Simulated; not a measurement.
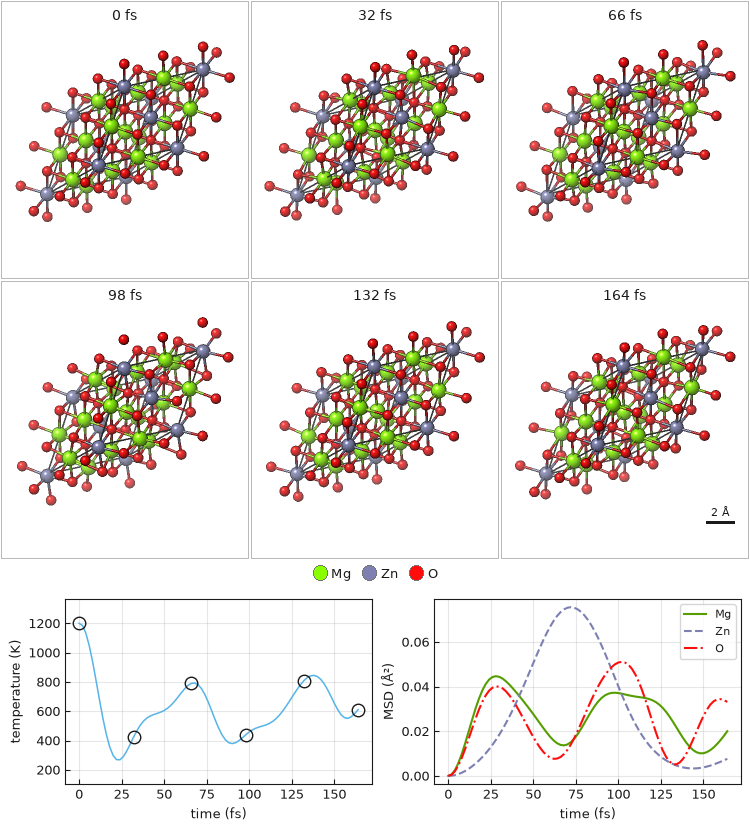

A Born-Oppenheimer molecular dynamics run of a 16-atom cell of Mg3ZnO4 (set up in Cmmm), 164 fs long. Frames and the history of the run. The picture is a ball-and-stick view of the reduced simulation cell, seen from a free direction. Bonds to atoms that aren't drawn are left out. Lengths and directions refer to the drawn axes.

The calculation used an electronic-structure code, DFT PBEsol, scalar-relativistic, plane waves, PAW. Run with plane-wave cutoff 420 eV; k-point mesh 2 × 2 × 2; Fermi-Dirac smearing 0.103 eV; volume 1.04 times that of the reference cell; constant energy (NVE); velocities drawn for 1200 K; time step 2 fs.

Input file:
```yaml
crystal:
  lattice:
    - [-6.1255658081, 0.0, 0.0]
    - [-3.0627829041, 4.3329859144, 3.0679236749]
    - [-3.0627829041, 4.3329859144, -3.0679236749]
  atoms:
    - { symbol: Mg, position: [0.5, 0.5, 0.5] }
    - { symbol: Mg, position: [0.5, 0.0, 0.0] }
    - { symbol: Mg, position: [0.5, 0.0, 0.5] }
    - { symbol: Mg, position: [0.5, 0.5, 0.0] }
    - { symbol: Mg, position: [0.0, 0.5, 0.0] }
    - { symbol: Mg, position: [0.0, 0.0, 0.5] }
    - { symbol: Zn, position: [0.0, 0.5, 0.5] }
    - { symbol: Zn, position: [0.0, 0.0, 0.0] }
    - { symbol: O, position: [0.253177, 0.746823, 0.746823] }
    - { symbol: O, position: [0.253177, 0.246823, 0.246823] }
    - { symbol: O, position: [0.255926, 0.75, 0.25] }
    - { symbol: O, position: [0.255926, 0.25, 0.75] }
    - { symbol: O, position: [0.744074, 0.75, 0.25] }
    - { symbol: O, position: [0.744074, 0.25, 0.75] }
    - { symbol: O, position: [0.746823, 0.253177, 0.253177] }
    - { symbol: O, position: [0.746823, 0.753177, 0.753177] }
basis:
  ecutwfc: 420
kpoints:
  mp_grid: { grid: [2, 2, 2], shift: [0.5, 0.5, 0.5] }
hamiltonian:
  xc: pbesol
scf:
  occupations: { method: fermi_dirac, width: 0.1034 }
  lower_state_search: "off"
  convergence: { dr2_threshold: 1.0e-07 }
output:
  forces: true
  stress: true
md:
  timestep: 2.0
  n_steps: 82
  ensemble: nve
  temperature: 1200.0
  initial_velocities: maxwell_boltzmann
  seed: 63460
```

Launched with:
```bash
dft run input.yaml --threads 4 --pin off --max-ram 5120MiB --backend cpu --events-out ev --progress --plain --runs-dir out
```

Question: Describe the run.

Answer: In the second half of the run the atoms are, in the root-mean-square, this far from where they began (common drift taken out): O 0.17 Å, Mg 0.16 Å, Zn 0.15 Å. That is small against the typical shortest distance between atoms in the first frame, about 2.1 Å: the atoms vibrate about their sites and the arrangement holds. Over the second half the temperature averages 593 K (spread ±144 K). The potential energy still changes at the end, so equilibrium isn't shown. The potential energy in the second half lies on average 73.9 meV per atom above the first frame. The mean pressure there is −5.7 GPa.

Cost: 2.6 min on 4 threads of Arm Neoverse N1, on a shared host, peak memory 0.58 GiB.
